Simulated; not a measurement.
# Geometry relaxation of Ni₉Si₅ (part 1 of 3)

The run: geometry relaxation of Ni₉Si₅ (slab, 14 atoms in the cell). Method and program: DFT PBEsol, scalar-relativistic, plane waves, PAW, no spin polarisation.

The structure derives from an entry of the Crystallography Open Database. The input holds or restrains some coordinates. It belongs to a series of runs on one base structure; here: clean slab, lower half held.

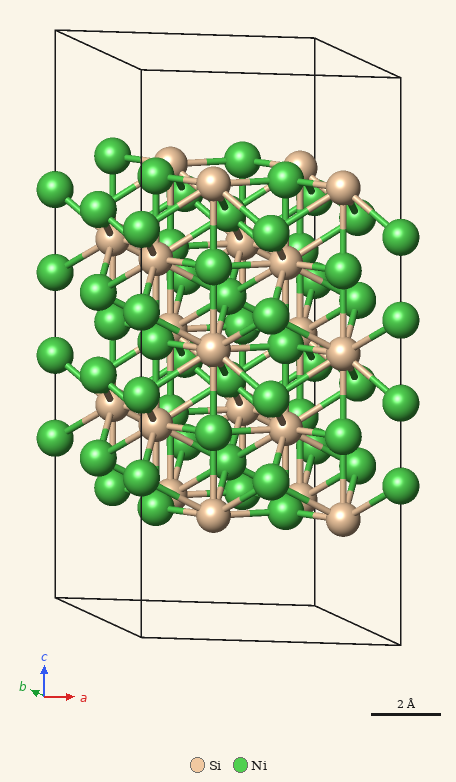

The input geometry (ball-and-stick view of the 2 × 2 repeat of the cell, with the vacuum cut short, seen slightly off an axis). An atom can appear more than once, as a periodic image.

**Input file**
```yaml
crystal:
  lattice:
    - [3.8684636244, 0.0, 0.0]
    - [-1.9342318122, 3.3501877723, 0.0]
    - [0.0, 0.0, 26.8339704999]
  atoms:
    - { symbol: Si, position: [0.6666666667, 0.3333333333, 0.3167626647] }
    - { symbol: Ni, position: [0.3333333333, 0.6666666667, 0.3167626647] }
    - { symbol: Ni, position: [0.0, 0.0, 0.3625719985] }
    - { symbol: Si, position: [0.3333333333, 0.6666666667, 0.4083813323] }
    - { symbol: Ni, position: [0.6666666667, 0.3333333333, 0.4083813323] }
    - { symbol: Ni, position: [0.0, 0.0, 0.4541906662] }
    - { symbol: Si, position: [0.6666666667, 0.3333333333, 0.5] }
    - { symbol: Ni, position: [0.3333333333, 0.6666666667, 0.5] }
    - { symbol: Ni, position: [0.0, 0.0, 0.5458093338] }
    - { symbol: Si, position: [0.3333333333, 0.6666666667, 0.5916186677] }
    - { symbol: Ni, position: [0.6666666667, 0.3333333333, 0.5916186677] }
    - { symbol: Ni, position: [0.0, 0.0, 0.6374280015] }
    - { symbol: Si, position: [0.6666666667, 0.3333333333, 0.6832373353] }
    - { symbol: Ni, position: [0.3333333333, 0.6666666667, 0.6832373353] }
basis:
  ecutwfc: 420
kpoints:
  mp_grid: { grid: [9, 9, 1] }
hamiltonian:
  xc: pbesol
scf:
  occupations: { method: gaussian, width: 0.1 }
output:
  forces: true
  eigenvalues: true
  write_density: true
  write_potential: true
  elf: true
  volumetric_format: npy
relax:
  adjacent_minimum: "off"
  f_tol: 0.03
  max_steps: 70
  constraints: [{ sites: [0, 1, 2, 3, 4, 5] }]
efield:
  axis: 3
  dipole_correction: true
  ramp_width: 0.04
```

Machine: 4 threads of AMD EPYC (Zen 3), 32 GiB of memory available, shared host.

Launch command:
```bash
dft run input.yaml --threads 4 --pin off --max-ram 10240MiB --backend cpu --events-out ev --progress --plain --runs-dir out
```

**Log**
```
Engine: dft, x86_64-unknown-linux-gnu
Pseudopotentials: kind: paw
Pseudopotential: Si, paw, valence charge 4, recommended cutoff 420 eV (normal), Si.paw
Pseudopotential: Ni, paw, valence charge 18, recommended cutoff 420 eV (normal), Ni.paw
Functional definition: PBEsol
  exchange = pbesol_x
  correlation = pbesol_c
Crystal: 14 atoms, lattice volume = 347.770 Å³
Basis set: ecut = 420 eV, 6857 PW (Γ), exchange–correlation on 54×54×360 points (8 copies of the dense FFT grid, shifted against one another)
Bands: 110, of which v1, the nominal top of the filled ones, is band 91 counted from 1 (90 counted from 0)
Symmetry: 6 space group operations
k-points: 12 of 81 (time reversal used)
Non-local potential: Si, projectors of the file, l = 0: 2, l = 1: 2, l = 2: 2
Non-local potential: Ni, projectors of the file, l = 0: 3, l = 1: 2, l = 2: 3, l = 3: 1
PAW form: soft (Blöchl's): semilocal exchange-correlation on the pseudo side does not see the compensation charge
PAW frozen core: Si, regenerated for the run's functional, and the local potential with it (the file was generated under x = pbe(κ = 0.804, μ = 0.2195149727645171), c = pbe(β = 0.06672455060314922))
PAW frozen core: Ni, regenerated for the run's functional, and the local potential with it (the file was generated under x = pbe(κ = 0.804, μ = 0.2195149727645171), c = pbe(β = 0.06672455060314922))
PAW one-centre angular grid: Si, 110 points (default); XC on 64 Gauss nodes
PAW one-centre angular grid: Ni, 590 points (default); XC on 64 Gauss nodes
Initial density: superposition of atomic densities (neutral atoms: chi_scale 0, normalization atom), corrected by the library's trained network
Initial wavefunctions: pseudopotential atomic-orbital guess
Functional: x = pbesol(κ = 0.804, μ = 0.12345679012345678), c = pbesol(β = 0.046)
SCF iter   1: F=—  HF=-55357.280216 eV  |F-HF|=—  |Δ(HF+E_count)|=         —  Δρ=1.72e-2  dr2=2.20e0  ethr=1.77e-3  p=0.000 e·Å  D=2.95e-13 V/Å  ΔV_dip=-0.00 eV  dr2_dipole=7.22e-7  V_vac-E_F(+/−)=4.84/4.84 eV  ⟨swp⟩=9.5  Hψ=6862  notcnv=0  defer=33
efield: sawtooth ramp at fractional position 0.9800 (placed from the atoms, in the widest stretch of the axis that holds none; the zero of the levels goes with the place), width 0.0400; the density the first Hamiltonian is built on has a dipole p = 0.000 e·Å; the dipole correction subtracts the counter field D = 2.95e-13 V/Å, which shifts the + side's vacuum level by -0.00 eV against the − side's; the planar-averaged density in the ramp window peaks in size at 1.7e-5 e/Å³
preconditioner: auto → LDOS  [metal: Δε(μ)=0.049 eV  Ē_g=6.903 eV  σ=0.100 eV  W_gap=0.27  n_scr=98 (ndim 8)  ℏωp=20.9 eV  f_vac=0.517  D(μ)=7.28/eV (n_scr^D=46)  β→1.0]
SCF iter   2: F=—  HF=-55357.346749 eV  |F-HF|=—  |Δ(HF+E_count)|=   6.65e-2  Δρ=2.33e-2  dr2=1.08e0  ethr=1.21e-3  p=-0.000 e·Å  D=-5.34e-6 V/Å  ΔV_dip=0.00 eV  dr2_dipole=1.43e-6  V_vac-E_F(+/−)=4.71/4.71 eV  ⟨swp⟩=2.4  Hψ=2138  notcnv=0  defer=145
SCF iter   3: F=—  HF=-55357.178777 eV  |F-HF|=—  |Δ(HF+E_count)|=   1.68e-1  Δρ=5.98e-3  dr2=6.80e-2  ethr=5.93e-4  p=-0.000 e·Å  D=-2.53e-6 V/Å  ΔV_dip=0.00 eV  dr2_dipole=6.49e-7  V_vac-E_F(+/−)=4.70/4.70 eV  ⟨swp⟩=2.0  Hψ=1793  notcnv=0  defer=145
SCF iter   4: F=—  HF=-55357.171062 eV  |F-HF|=—  |Δ(HF+E_count)|=   7.72e-3  Δρ=8.11e-4  dr2=1.40e-3  ethr=3.74e-5  p=0.000 e·Å  D=1.86e-6 V/Å  ΔV_dip=-0.00 eV  dr2_dipole=2.30e-9  V_vac-E_F(+/−)=4.68/4.68 eV  ⟨swp⟩=3.2  Hψ=2765  notcnv=0  defer=143
SCF iter   5: F=—  HF=-55357.171705 eV  |F-HF|=—  |Δ(HF+E_count)|=   6.43e-4  Δρ=5.70e-4  dr2=7.42e-4  ethr=7.67e-7  p=0.000 e·Å  D=9.22e-7 V/Å  ΔV_dip=-0.00 eV  dr2_dipole=2.65e-11  V_vac-E_F(+/−)=4.68/4.68 eV  ⟨swp⟩=2.9  Hψ=2619  notcnv=0  defer=143
SCF iter   6: F=—  HF=-55357.171959 eV  |F-HF|=—  |Δ(HF+E_count)|=   2.54e-4  Δρ=2.90e-4  dr2=1.90e-4  ethr=4.08e-7  p=0.000 e·Å  D=1.54e-7 V/Å  ΔV_dip=-0.00 eV  dr2_dipole=2.27e-9  V_vac-E_F(+/−)=4.68/4.68 eV  ⟨swp⟩=1.2  Hψ=1188  notcnv=0  defer=143
SCF iter   7: F=-55357.172066 eV  HF=-55357.172051 eV  |F-HF|=1.49e-5  |Δ(HF+E_count)|=   9.19e-5  Δρ=4.58e-5  dr2=5.71e-6  ethr=1.24e-8  p=-0.000 e·Å  D=-1.18e-7 V/Å  ΔV_dip=0.00 eV  dr2_dipole=9.68e-12  V_vac-E_F(+/−)=4.67/4.67 eV  ⟨swp⟩=23.8  Hψ=16411  notcnv=0
SCF 1 converged in 7 iterations: F = -55357.172066 eV  dr2 = 5.71e-6
  Residual-converged pass: ⟨swp⟩=1.0  Hψ=1368  notcnv=0  max |occ|·‖R‖ = 7.1e-9 eV (tolerance 1.0e-8 eV)  dr2=5.71e-6  dr2_onsite=9.30e-7  max |Δocc| = 1.5e-11
  greatest PAW one-centre occupation: 1.001 electrons in one spin orbital (limit 2), on the Ni atom at site 1 (counted from 0), in its partial waves of l = 1
relax step   1: F+E_penalty+E_count = -55357.17206621 eV  Δ(F+E_penalty+E_count) = +0.000e0 eV  max|allowed force component| = 1.223e0 eV/Å  Δτ_max = 0.0000 Å  (7 SCF iters, dr2 threshold 2.25e-5 eV, accepted)
Initial density: handed on by an earlier stage of this run
Initial wavefunctions: those handed on with the density
iter 1 solved again at ethr=5.22e-5 eV; its pass at ethr=3.10e-3 eV (dr2=9.50e-2 eV) is discarded
SCF iter   1: F=—  HF=-55357.278983 eV  |F-HF|=—  |Δ(HF+E_count)|=         —  Δρ=3.46e-3  dr2=8.05e-2  ethr=5.22e-5  p=-0.000 e·Å  D=-5.60e-8 V/Å  ΔV_dip=0.00 eV  dr2_dipole=3.39e-2  V_vac-E_F(+/−)=4.67/4.67 eV  ⟨swp⟩=2.0  Hψ=4119  notcnv=0  defer=143
efield: sawtooth ramp at fractional position 0.9800 (handed on by an earlier solve), width 0.0400; the density the first Hamiltonian is built on has a dipole p = -0.000 e·Å; the dipole correction subtracts the counter field D = -5.60e-8 V/Å, which shifts the + side's vacuum level by +0.00 eV against the − side's; the planar-averaged density in the ramp window peaks in size at 3.1e-6 e/Å³
preconditioner: auto → LDOS  [metal: Δε(μ)=0.005 eV  Ē_g=6.923 eV  σ=0.100 eV  W_gap=0.03  n_scr=98 (ndim 8)  ℏωp=20.9 eV  f_vac=0.519  D(μ)=8.21/eV (n_scr^D=58)  β→1.0]
SCF iter   2: F=—  HF=-55357.282603 eV  |F-HF|=—  |Δ(HF+E_count)|=   3.62e-3  Δρ=3.47e-3  dr2=5.17e-2  ethr=4.43e-5  p=0.009 e·Å  D=4.72e-3 V/Å  ΔV_dip=-0.13 eV  dr2_dipole=2.61e-5  V_vac-E_F(+/−)=4.55/4.68 eV  ⟨swp⟩=2.3  Hψ=2112  notcnv=0  defer=143
SCF iter   3: F=—  HF=-55357.270230 eV  |F-HF|=—  |Δ(HF+E_count)|=   1.24e-2  Δρ=1.31e-3  dr2=6.22e-3  ethr=2.84e-5  p=0.006 e·Å  D=3.13e-3 V/Å  ΔV_dip=-0.08 eV  dr2_dipole=1.11e-3  V_vac-E_F(+/−)=4.59/4.68 eV  ⟨swp⟩=2.2  Hψ=2038  notcnv=0  defer=143
SCF iter   4: F=—  HF=-55357.269756 eV  |F-HF|=—  |Δ(HF+E_count)|=   4.75e-4  Δρ=3.78e-4  dr2=3.14e-4  ethr=3.42e-6  p=0.006 e·Å  D=2.88e-3 V/Å  ΔV_dip=-0.08 eV  dr2_dipole=1.89e-9  V_vac-E_F(+/−)=4.60/4.68 eV  ⟨swp⟩=2.6  Hψ=1893  notcnv=0  defer=143
SCF iter   5: F=—  HF=-55357.269815 eV  |F-HF|=—  |Δ(HF+E_count)|=   5.97e-5  Δρ=1.66e-4  dr2=7.46e-5  ethr=5.14e-8  p=0.006 e·Å  D=2.95e-3 V/Å  ΔV_dip=-0.08 eV  dr2_dipole=6.04e-6  V_vac-E_F(+/−)=4.60/4.68 eV  ⟨swp⟩=22.4  Hψ=16717  notcnv=0
SCF iter   6: F=-55357.269833 eV  HF=-55357.269831 eV  |F-HF|=2.62e-6  |Δ(HF+E_count)|=   1.54e-5  Δρ=6.81e-5  dr2=1.38e-5  ethr=4.10e-8  p=0.006 e·Å  D=2.95e-3 V/Å  ΔV_dip=-0.08 eV  dr2_dipole=2.08e-6  V_vac-E_F(+/−)=4.60/4.68 eV  ⟨swp⟩=17.9  Hψ=14633  notcnv=0
SCF 2 converged in 6 iterations: F = -55357.269833 eV  dr2 = 1.38e-5
  greatest PAW one-centre occupation: 1.001 electrons in one spin orbital (limit 2), on the Ni atom at site 13 (counted from 0), in its partial waves of l = 1
relax step   2: F+E_penalty+E_count = -55357.26983343 eV  Δ(F+E_penalty+E_count) = -9.777e-2 eV  max|allowed force component| = 9.035e-1 eV/Å  Δτ_max = 0.0492 Å  (6 SCF iters, dr2 threshold 9.36e-5 eV, accepted)
SCF iter   1: F=—  HF=-55357.406638 eV  |F-HF|=—  |Δ(HF+E_count)|=         —  Δρ=6.76e-3  dr2=1.68e-1  ethr=3.03e-3  p=0.006 e·Å  D=2.95e-3 V/Å  ΔV_dip=-0.08 eV  dr2_dipole=1.10e-4  V_vac-E_F(+/−)=4.60/4.68 eV  ⟨swp⟩=4.2  Hψ=3295  notcnv=0  defer=128
efield: sawtooth ramp at fractional position 0.9800 (handed on by an earlier solve), width 0.0400; the density the first Hamiltonian is built on has a dipole p = 0.006 e·Å; the dipole correction subtracts the counter field D = 2.95e-3 V/Å, which shifts the + side's vacuum level by -0.08 eV against the − side's; the planar-averaged density in the ramp window peaks in size at 9.5e-6 e/Å³
preconditioner: auto → LDOS  [metal: Δε(μ)=0.039 eV  Ē_g=6.968 eV  σ=0.100 eV  W_gap=0.22  n_scr=98 (ndim 8)  ℏωp=20.9 eV  f_vac=0.523  D(μ)=6.74/eV (n_scr^D=14)  β→1.0]
SCF iter   2: F=—  HF=-55357.419063 eV  |F-HF|=—  |Δ(HF+E_count)|=   1.24e-2  Δρ=5.01e-3  dr2=2.63e-1  ethr=9.24e-5  p=0.051 e·Å  D=2.64e-2 V/Å  ΔV_dip=-0.71 eV  dr2_dipole=5.06e-2  V_vac-E_F(+/−)=3.98/4.69 eV  ⟨swp⟩=2.9  Hψ=2820  notcnv=0  defer=148
SCF iter   3: F=—  HF=-55357.365866 eV  |F-HF|=—  |Δ(HF+E_count)|=   5.32e-2  Δρ=3.07e-3  dr2=2.66e-2  ethr=9.24e-5  p=0.013 e·Å  D=6.89e-3 V/Å  ΔV_dip=-0.18 eV  dr2_dipole=1.22e-3  V_vac-E_F(+/−)=4.50/4.69 eV  ⟨swp⟩=2.1  Hψ=1961  notcnv=0  defer=148
SCF iter   4: F=—  HF=-55357.362993 eV  |F-HF|=—  |Δ(HF+E_count)|=   2.87e-3  Δρ=1.93e-3  dr2=9.22e-3  ethr=1.46e-5  p=0.016 e·Å  D=8.12e-3 V/Å  ΔV_dip=-0.22 eV  dr2_dipole=1.79e-4  V_vac-E_F(+/−)=4.47/4.69 eV  ⟨swp⟩=2.5  Hψ=2246  notcnv=0  defer=148
SCF iter   5: F=—  HF=-55357.362395 eV  |F-HF|=—  |Δ(HF+E_count)|=   5.98e-4  Δρ=2.43e-4  dr2=1.44e-4  ethr=5.07e-6  p=0.015 e·Å  D=8.00e-3 V/Å  ΔV_dip=-0.21 eV  dr2_dipole=4.13e-6  V_vac-E_F(+/−)=4.47/4.69 eV  ⟨swp⟩=2.1  Hψ=1635  notcnv=0  defer=148
SCF iter   6: F=—  HF=-55357.362387 eV  |F-HF|=—  |Δ(HF+E_count)|=   8.49e-6  Δρ=1.88e-4  dr2=7.91e-5  ethr=7.93e-8  p=0.015 e·Å  D=7.94e-3 V/Å  ΔV_dip=-0.21 eV  dr2_dipole=8.13e-7  V_vac-E_F(+/−)=4.47/4.69 eV  ⟨swp⟩=2.9  Hψ=2733  notcnv=0  defer=148
SCF iter   7: F=-55357.362378 eV  HF=-55357.362381 eV  |F-HF|=3.71e-6  |Δ(HF+E_count)|=   5.21e-6  Δρ=4.38e-5  dr2=7.72e-6  ethr=2.80e-8  p=0.015 e·Å  D=7.82e-3 V/Å  ΔV_dip=-0.21 eV  dr2_dipole=2.90e-7  V_vac-E_F(+/−)=4.48/4.69 eV  ⟨swp⟩=24.1  Hψ=16365  notcnv=0
SCF 3 converged in 7 iterations: F = -55357.362378 eV  dr2 = 7.72e-6
relax step   3: F+E_penalty+E_count = -55357.36237764 eV  Δ(F+E_penalty+E_count) = -9.254e-2 eV  max|allowed force component| = 2.236e-1 eV/Å  Δτ_max = 0.1411 Å  (7 SCF iters, dr2 threshold 5.10e-5 eV, accepted)
```
